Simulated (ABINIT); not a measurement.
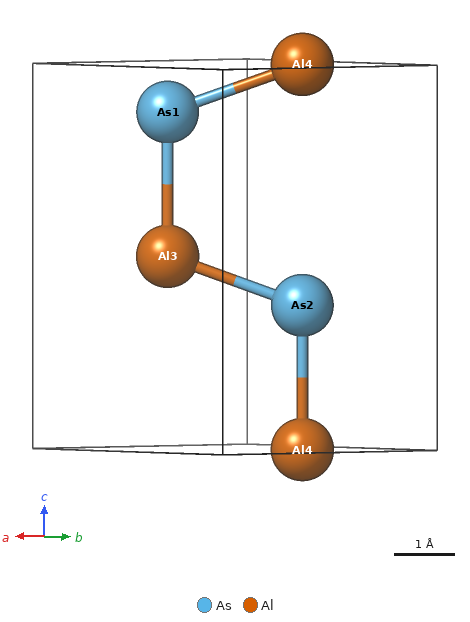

Fig. 1: The input geometry (ball-and-stick view of the cell of the calculation, seen at an oblique angle; atoms are numbered from 1 in the order of the input).

# Berry calculation, with input and output: AlAs

AlAs (P6₃mc, 4 atoms in the cell), computed with Kohn-Sham DFT of a periodic cell, PBEsol, JTH PAW PBE v2.0 sp, no spin polarisation (ABINIT 10.8.3).

The structure derives from a Materials Project entry. The geometry was changed: volume scaled by 0.96.

Input file
```
pp_dirpath "./"
pseudos "As.GGA_PBE-JTH_sp.xml, Al.GGA_PBE-JTH.xml"

acell 3*1.0
rprim
     7.4612075757     0.0000000000     0.0000000000
    -3.7306037880     6.4615953035     0.0000000000
     0.0000000000     0.0000000000    12.2622530066
ntypat 2
znucl 33 13
natom 4
typat 1 1 2 2
chkprim 0
chksymtnons 0
tolsym 1.0e-6
xred
            2/3            1/3   0.8753170000
            1/3            2/3   0.3753170000
            2/3            1/3   0.5006830000
            1/3            2/3   0.0006830000

ecut 299.325249 eV
pawecutdg 22.0
pawxcdev 0

kptopt 3
ngkpt 6 6 3
nshiftk 1
shiftk 0.0 0.0 0.0
istwfk *1

ixc -116133

nband 8
occopt 1

nstep 80
diemac 6.0
tolvrs 1.0e-11

iomode 3
prteig 0
prtebands 0
prtwf 0
prtden 0

berryopt -1
rfdir 1 1 1
```

Launched with:
```bash
abinit run.abi > log 2>&1
```

What the program printed
```
.Version 10.8.3 of ABINIT
 Symmetries : space group P6_3 m c (#186); Bravais hP (primitive hexag.)
================================================================================
 Values of the parameters that define the memory need of the present run
     intxc =       0    ionmov =       0      iscf =      17    lmnmax =       8
     lnmax =       4     mgfft =      40  mpssoang =       2    mqgrid =    3001
     natom =       4  nloc_mem =       2    nspden =       1   nspinor =       1
    nsppol =       1      nsym =      12    n1xccc =       1    ntypat =       2
    occopt =       1   xclevel =       2
       mpw =        1040          nfft =       23040          nkpt =         108
 PAW method is used; the additional fine FFT grid is defined by:
   mgfftf=        54    nfftf =     55296
================================================================================
================================================================================

--------------------------------------------------------------------------------
------------- Echo of variables that govern the present computation ------------
--------------------------------------------------------------------------------
 -outvars: echo values of preprocessed input variables --------
            acell      1.0000000000E+00  1.0000000000E+00  1.0000000000E+00 Bohr
              amu      7.49215900E+01  2.69815390E+01
         berryopt          -1
          chkprim           0
      chksymtnons           0
           diemac      6.00000000E+00
             ecut      1.10000000E+01 Hartree
                       outvar_i_n : Printing only first  50 k-points.
              ixc     -116133
                       outvar_i_n : Printing only first  50 k-points.
           kptopt           3
         kptrlatt        6    0    0      0    6    0      0    0    3
          kptrlen      3.67867590E+01
            natom           4
            nband           8
            ngfft          24      24      40
          ngfftdg          32      32      54
             nkpt         108
            nstep          80
             nsym          12
           ntypat           2
        pawecutdg      2.20000000E+01 Hartree
         pawxcdev           0
           prtden           0
        prtebands           0
           prteig           0
            prtwf           0
            rprim      7.4612075757E+00  0.0000000000E+00  0.0000000000E+00
                      -3.7306037880E+00  6.4615953035E+00  0.0000000000E+00
                       0.0000000000E+00  0.0000000000E+00  1.2262253007E+01
          spgroup         186
           tolsym      1.00000000E-06
           tolvrs      1.00000000E-11
            typat      1  1  2  2
           useylm           1
                       outvars : Printing only first  50 k-points.
           xangst      1.9741505061E+00  1.1397763261E+00  5.6798487187E+00
                      -5.2917798491E-11  2.2795526522E+00  2.4353962982E+00
                       1.9741505061E+00  1.1397763261E+00  3.2488843425E+00
                      -5.2917798491E-11  2.2795526522E+00  4.4319220064E-03
            xcart      3.7306037878E+00  2.1538651012E+00  1.0733358515E+01
                      -1.0000014633E-10  4.3077302023E+00  4.6022320117E+00
                       3.7306037878E+00  2.1538651012E+00  6.1395016221E+00
                      -1.0000014633E-10  4.3077302023E+00  8.3751188035E-03
             xred      6.6666666667E-01  3.3333333333E-01  8.7531700000E-01
                       3.3333333333E-01  6.6666666667E-01  3.7531700000E-01
                       6.6666666667E-01  3.3333333333E-01  5.0068300000E-01
                       3.3333333333E-01  6.6666666667E-01  6.8300000000E-04
            znucl       33.00000   13.00000

================================================================================

 chkinp: Checking input parameters for consistency.

================================================================================
== DATASET  1 ==================================================================

--- !DatasetInfo
iteration_state: {dtset: 1, }
dimensions: {natom: 4, nkpt: 108, mband: 8, nsppol: 1, nspinor: 1, nspden: 1, mpw: 1040, }
cutoff_energies: {ecut:  11.0, pawecutdg:  22.0, }
electrons: {nelect:   1.60000000E+01, charge:   0.00000000E+00, occopt:   1.00000000E+00, tsmear:   1.00000000E-02, }
meta: {optdriver: 0, ionmov: 0, optcell: 0, iscf: 17, paral_kgb: 0, }
...

 Real(R)+Recip(G) space primitive vectors, cartesian coordinates (Bohr,Bohr^-1):
 R(1)=  7.4612076  0.0000000  0.0000000  G(1)=  0.1340266  0.0773803  0.0000000
 R(2)= -3.7306038  6.4615953  0.0000000  G(2)=  0.0000000  0.1547605  0.0000000
 R(3)=  0.0000000  0.0000000 12.2622530  G(3)=  0.0000000  0.0000000  0.0815511
 Unit cell volume ucvol=  5.9117921E+02 bohr^3
 Angles (23,13,12)=  9.00000000E+01  9.00000000E+01  1.20000000E+02 degrees

 Coarse grid specifications (used for wave-functions):

 getcut: wavevector=  0.0000  0.0000  0.0000  ngfft=  24  24  40
         ecut(hartree)=     11.000   => boxcut(ratio)=   2.15447

 Fine grid specifications (used for densities):

 getcut: wavevector=  0.0000  0.0000  0.0000  ngfft=  32  32  54
         ecut(hartree)=     22.000   => boxcut(ratio)=   2.03125

--- Pseudopotential description ------------------------------------------------
- pspini: atom type   1  psp file is ./As.GGA_PBE-JTH_sp.xml
 Pseudopotential format is: paw10
 basis_size (lnmax)=  4 (lmn_size=  8), orbitals=   0   0   1   1
 Spheres core radius: rc_sph= 2.10391912
 Shapefunction is BESSEL type: shapef(r,l)=aa(1,l)*jl(q(1,l)*r)+aa(2,l)*jl(q(2,l)*r)
 Radius for shape functions =  1.80731519
 Compensation charge density is not taken into account in XC energy/potential

- pspini: atom type   2  psp file is ./Al.GGA_PBE-JTH.xml
 Pseudopotential format is: paw10
 basis_size (lnmax)=  4 (lmn_size=  8), orbitals=   0   0   1   1
 Spheres core radius: rc_sph= 1.90363307
 Shapefunction is SIN type: shapef(r)=[sin(pi*r/rshp)/(pi*r/rshp)]**2
 Radius for shape functions =  1.60786206
 Compensation charge density is not taken into account in XC energy/potential

   1.05877699E+03                                ecore*ucvol(ha*bohr**3)
--------------------------------------------------------------------------------

  initberry: for direction 1, nkstr =   6, nstr =     18
  initberry: for direction 2, nkstr =   6, nstr =     18
  initberry: for direction 3, nkstr =   3, nstr =     36

================================================================================

--- !BeginCycle
iteration_state: {dtset: 1, }
solver: {iscf: 17, nstep: 80, nline: 4, wfoptalg: 10, }
tolerances: {tolvrs: 1.00E-11, }
...

     iter   Etot(hartree)      deltaE(h)  residm     nres2
 ETOT  1  -17.140225466246    -1.714E+01 4.765E-02 1.895E+00
 ETOT  2  -17.137391997161     2.833E-03 4.153E-06 2.266E-01
 ETOT  3  -17.136349279471     1.043E-03 2.126E-06 8.289E-03
 ETOT  4  -17.136403617247    -5.434E-05 2.003E-08 5.466E-04
 ETOT  5  -17.136424049676    -2.043E-05 2.208E-09 1.008E-05
 ETOT  6  -17.136424569068    -5.194E-07 9.127E-11 6.229E-07
 ETOT  7  -17.136424601643    -3.257E-08 8.717E-12 2.068E-08
 ETOT  8  -17.136424602403    -7.601E-10 3.063E-13 6.669E-10
 ETOT  9  -17.136424602415    -1.234E-11 1.038E-14 2.617E-11
 ETOT 10  -17.136424602415    -2.593E-13 2.627E-15 8.862E-13

 At SCF step   10       nres2   =  8.86E-13 < tolvrs=  1.00E-11 =>converged.

 Computing the polarization (Berry phase) for reciprocal vector:
  0.16667  0.00000  0.00000 (in reduced coordinates)
  0.02234  0.01290  0.00000 (in cartesian coordinates - atomic units)
 Number of strings:    18
 Number of k points in string:    6

 Summary of the results
 Electronic Berry phase     1.652717157E-08
            Ionic phase    -4.440892099E-16
            Total phase     1.652717112E-08
    Remapping in [-1,1]     1.652717112E-08

           Polarization     1.806421646E-10 (a.u. of charge)/bohr^2
           Polarization     1.033539923E-08 C/m^2

 Computing the polarization (Berry phase) for reciprocal vector:
  0.00000  0.16667  0.00000 (in reduced coordinates)
  0.00000  0.02579  0.00000 (in cartesian coordinates - atomic units)
 Number of strings:    18
 Number of k points in string:    6

 Summary of the results
 Electronic Berry phase     1.780688489E-08
            Ionic phase    -4.440892099E-16
            Total phase     1.780688444E-08
    Remapping in [-1,1]     1.780688444E-08

           Polarization     1.946294454E-10 (a.u. of charge)/bohr^2
           Polarization     1.113567824E-08 C/m^2

 Computing the polarization (Berry phase) for reciprocal vector:
  0.00000  0.00000  0.33333 (in reduced coordinates)
  0.00000  0.00000  0.02718 (in cartesian coordinates - atomic units)
 Number of strings:    36
 Number of k points in string:    3

 Summary of the results
 Electronic Berry phase    -1.691503072E-02
            Ionic phase    -2.427320000E-01
            Total phase    -2.596470307E-01
    Remapping in [-1,1]    -2.596470307E-01

           Polarization    -5.385604829E-03 (a.u. of charge)/bohr^2
           Polarization    -3.081361217E-01 C/m^2

 Polarization in cartesian coordinates (a.u.):
 (the sum of the electronic and ionic Berry phase has been folded into [-1, 1])
     Electronic berry phase:        0.962182448E-10   0.194629450E-09  -0.350851966E-03
     ...includes PAW on-site term:  0.000000000E+00   0.000000000E+00   0.899041651E-06
     Ionic:                        -0.280240048E-17  -0.485390001E-17  -0.503475286E-02
     Total:                         0.962182420E-10   0.194629445E-09  -0.538560483E-02

 Polarization in cartesian coordinates (C/m^2):
 (the sum of the electronic and ionic Berry phase has been folded into [-1, 1])
     Electronic berry phase:        0.550510439E-08   0.111356785E-07  -0.200739132E-01
     ...includes PAW on-site term:  0.000000000E+00   0.000000000E+00   0.514384579E-04
     Ionic:                        -0.160338689E-15  -0.277714755E-15  -0.288062208E+00
     Total:                         0.550510423E-08   0.111356782E-07  -0.308136122E+00

 Cartesian components of stress tensor (hartree/bohr^3)
  sigma(1 1)= -1.25356900E-04  sigma(3 2)=  0.00000000E+00
  sigma(2 2)= -1.25356901E-04  sigma(3 1)=  0.00000000E+00
  sigma(3 3)= -1.23552961E-04  sigma(2 1)=  6.74168399E-14

--- !ResultsGS
iteration_state: {dtset: 1, }
comment   : Summary of ground state results
lattice_vectors:
- [  7.4612076,   0.0000000,   0.0000000, ]
- [ -3.7306038,   6.4615953,   0.0000000, ]
- [  0.0000000,   0.0000000,  12.2622530, ]
lattice_lengths: [   7.46121,    7.46121,   12.26225, ]
lattice_angles: [ 90.000,  90.000, 120.000, ] # degrees, (23, 13, 12)
lattice_volume:   5.9117921E+02
convergence: {deltae: -2.593E-13, res2:  8.862E-13, residm:  2.627E-15, diffor: null, }
etotal    :  -1.71364246E+01
entropy   :   0.00000000E+00
fermie    :   8.20597693E-02
cartesian_stress_tensor: # hartree/bohr^3
- [ -1.25356900E-04,   6.74168399E-14,   0.00000000E+00, ]
- [  6.74168399E-14,  -1.25356901E-04,   0.00000000E+00, ]
- [  0.00000000E+00,   0.00000000E+00,  -1.23552961E-04, ]
pressure_GPa:   3.6704E+00
xred      :
- [  6.6667E-01,   3.3333E-01,   8.7532E-01, As]
- [  3.3333E-01,   6.6667E-01,   3.7532E-01, As]
- [  6.6667E-01,   3.3333E-01,   5.0068E-01, Al]
- [  3.3333E-01,   6.6667E-01,   6.8300E-04, Al]
cartesian_forces: # hartree/bohr
- [  1.06010257E-28,   6.38095208E-29,  -3.32969342E-04, ]
- [  7.89438086E-29,  -8.72497529E-29,  -3.32969342E-04, ]
- [ -1.10521332E-28,   1.88824092E-28,   3.32969342E-04, ]
- [ -7.44327338E-29,  -1.65383860E-28,   3.32969342E-04, ]
force_length_stats: {min:   3.32969342E-04, max:   3.32969342E-04, mean:   3.32969342E-04, }
...

 Integrated electronic density in atomic spheres:
 ------------------------------------------------
 Atom  Sphere_radius  Integrated_density
    1        2.10392          2.81719095
    2        2.10392          2.81719095
    3        1.90363          0.76713053
    4        1.90363          0.76713053

================================================================================

 ----iterations are completed or convergence reached----

 Mean square residual over all n,k,spin=   91.986E-17; max=  26.275E-16
 reduced coordinates (array xred) for    4 atoms
       0.666666666667      0.333333333333      0.875317000000
       0.333333333333      0.666666666667      0.375317000000
       0.666666666667      0.333333333333      0.500683000000
       0.333333333333      0.666666666667      0.000683000000
 rms dE/dt=  2.3578E-03; max dE/dt=  3.9960E-03; dE/dt below (all hartree)
    1      -0.000000000000      0.000000000000      0.003996017291
    2      -0.000000000000      0.000000000000      0.003996017291
    3       0.000000000000     -0.000000000000     -0.004169891333
    4       0.000000000000      0.000000000000     -0.004169891333

 cartesian coordinates (angstrom) at end:
    1      1.97415050607288     1.13977632612345     5.67984871872480
    2     -0.00000000005292     2.27955265224689     2.43539629821611
    3      1.97415050607288     1.13977632612345     3.24888434251510
    4     -0.00000000005292     2.27955265224689     0.00443192200641

 cartesian forces (hartree/bohr) at end:
    1      0.00000000000000     0.00000000000000    -0.00033296934177
    2      0.00000000000000    -0.00000000000000    -0.00033296934177
    3     -0.00000000000000     0.00000000000000     0.00033296934177
    4     -0.00000000000000    -0.00000000000000     0.00033296934177
 frms,max,avg= 1.9223994E-04 3.3296934E-04   0.000E+00  0.000E+00  7.090E-06 h/b

 cartesian forces (eV/Angstrom) at end:
    1      0.00000000000000     0.00000000000000    -0.01712197197147
    2      0.00000000000000    -0.00000000000000    -0.01712197197147
    3     -0.00000000000000     0.00000000000000     0.01712197197147
    4     -0.00000000000000    -0.00000000000000     0.01712197197147
 frms,max,avg= 9.8853751E-03 1.7121972E-02   0.000E+00  0.000E+00  3.646E-04 e/A
 length scales=  1.000000000000  1.000000000000  1.000000000000 bohr
              =  0.529177210544  0.529177210544  0.529177210544 angstroms
 Fermi (or HOMO) energy (hartree) =   0.08206   Average Vxc (hartree)=  -0.34512
 Eigenvalues (hartree) for nkpt= 108  k points:
 kpt#   1, nband=  8, wtk=  0.00926, kpt=  0.0000  0.0000  0.0000 (reduced coord)
  -0.36699   -0.31156   -0.13470    0.04454    0.04454    0.07722    0.08206    0.08206
 prteigrs : prtvol=0 or 1, do not print more k-points.

--- !EnergyTerms
iteration_state     : {dtset: 1, }
comment             : Components of total free energy in Hartree
kinetic             :  6.23966737738890E+00
hartree             :  1.57229112162907E+00
xc                  : -1.47303707721605E+01
Ewald energy        : -1.69956449729327E+01
psp_core            :  1.79095776174013E+00
local_psp           : -3.80316637966169E+00
PAW spherical_terms :  8.78984076374753E+00
total_energy        : -1.71364251002493E+01
total_energy_eV     : -4.66305882278206E+02
...

--- !EnergyTermsDC
iteration_state     : {dtset: 1, }
comment             : '"Double-counting" decomposition of free energy'
band_energy         : -1.56164597800857E+00
Ewald energy        : -1.69956449729327E+01
psp_core            :  1.79095776174013E+00
xc_dc               : -8.71651739529936E+00
PAW spherical_terms :  8.34642598208522E+00
total_energy_dc     : -1.71364246024153E+01
total_energy_dc_eV  : -4.66305868731454E+02
...

--- !EnergyTermsWithPAWCore
iteration_state     : {dtset: 1, }
comment             : 'Components of total free energy, including PAW core contributions'
Total energy        : -5.00354317033774E+03
Total energy DC     : -5.00354316983990E+03
Total energy (eV)   : -1.36153345806500E+05
Total energy DC (eV): -1.36153345792954E+05
...

 Cartesian components of stress tensor (hartree/bohr^3)
  sigma(1 1)= -1.25356900E-04  sigma(3 2)=  0.00000000E+00
  sigma(2 2)= -1.25356901E-04  sigma(3 1)=  0.00000000E+00
  sigma(3 3)= -1.23552961E-04  sigma(2 1)=  6.74168399E-14

-Cartesian components of stress tensor (GPa)         [Pressure=  3.6704E+00 GPa]
- sigma(1 1)= -3.68812734E+00  sigma(3 2)=  0.00000000E+00
- sigma(2 2)= -3.68812735E+00  sigma(3 1)=  0.00000000E+00
- sigma(3 3)= -3.63505362E+00  sigma(2 1)=  1.98347191E-09

== END DATASET(S) ==============================================================
================================================================================

 -outvars: echo values of variables after computation  --------
            acell      1.0000000000E+00  1.0000000000E+00  1.0000000000E+00 Bohr
           etotal     -1.7136424602E+01
            fcart      1.0601025722E-28  6.3809520783E-29 -3.3296934177E-04
                       7.8943808571E-29 -8.7249752902E-29 -3.3296934177E-04
                      -1.1052133200E-28  1.8882409210E-28  3.3296934177E-04
                      -7.4432733796E-29 -1.6538385998E-28  3.3296934177E-04
            rprim      7.4612075757E+00  0.0000000000E+00  0.0000000000E+00
                      -3.7306037880E+00  6.4615953035E+00  0.0000000000E+00
                       0.0000000000E+00  0.0000000000E+00  1.2262253007E+01
           strten     -1.2535690048E-04 -1.2535690051E-04 -1.2355296132E-04
                       0.0000000000E+00  0.0000000000E+00  6.7416839867E-14
           xangst      1.9741505061E+00  1.1397763261E+00  5.6798487187E+00
                      -5.2917798491E-11  2.2795526522E+00  2.4353962982E+00
                       1.9741505061E+00  1.1397763261E+00  3.2488843425E+00
                      -5.2917798491E-11  2.2795526522E+00  4.4319220064E-03
             xred      6.6666666667E-01  3.3333333333E-01  8.7531700000E-01
                       3.3333333333E-01  6.6666666667E-01  3.7531700000E-01
                       6.6666666667E-01  3.3333333333E-01  5.0068300000E-01
                       3.3333333333E-01  6.6666666667E-01  6.8300000000E-04
 Calculation completed.
```

Summary

```csv
quantity,value
outcome,converged
space group (tolerance 0.01 Å),P6₃mc (186)
electrons treated,16
free energy,−466.3059 eV
Fermi energy of the self-consistent step,2.233 eV
pressure,3.67 GPa
largest force (length of the vector),0.017 eV/Å
hardware,"1 thread of Arm Neoverse V1, 24 GiB of memory available, shared host"
wall time,35 s
peak memory,0.12 GiB
```
